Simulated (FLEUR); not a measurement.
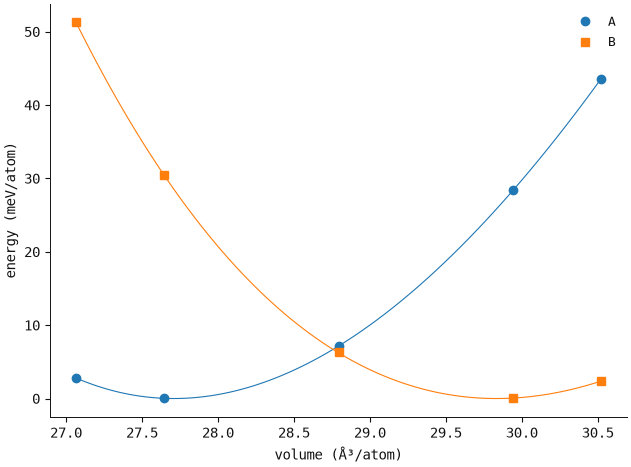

The figure compares two calculations of the energy against volume, each curve from its own zero. The first is for HoSb, space group Fm-3m (No. 225).

The cell holds 2 atoms.

How it was computed, with FLEUR MaX-R8.1 (later development tree): all-electron LAPW DFT, collinear spins; energies at scaled volumes of the given cell, shape and fractions fixed, counted from the fit's minimum, third-order Birch-Murnaghan fit. Level: LDA, collinear spin.

```
         setting                         value
          k mesh                         8×8×8
     occupations                   Fermi–Dirac
  smearing width                       0.05 eV
      potentials                  all electron
program settings  basis FLAPW, kmax 4.1 1/bohr
```

In the second, the level changes from LDA to r2SCAN.

**Which of A and B is the second calculation, and what did the change do?**

B. The equilibrium volume rises from 27.71 to 29.83 Å³/atom (+7.7 %) and the bulk modulus falls from 57.6 to 50.6 GPa (−12 %).

For both, limits of the calculation: may lie on a higher state.

V0 and the bulk modulus come from third-order Birch–Murnaghan fits.
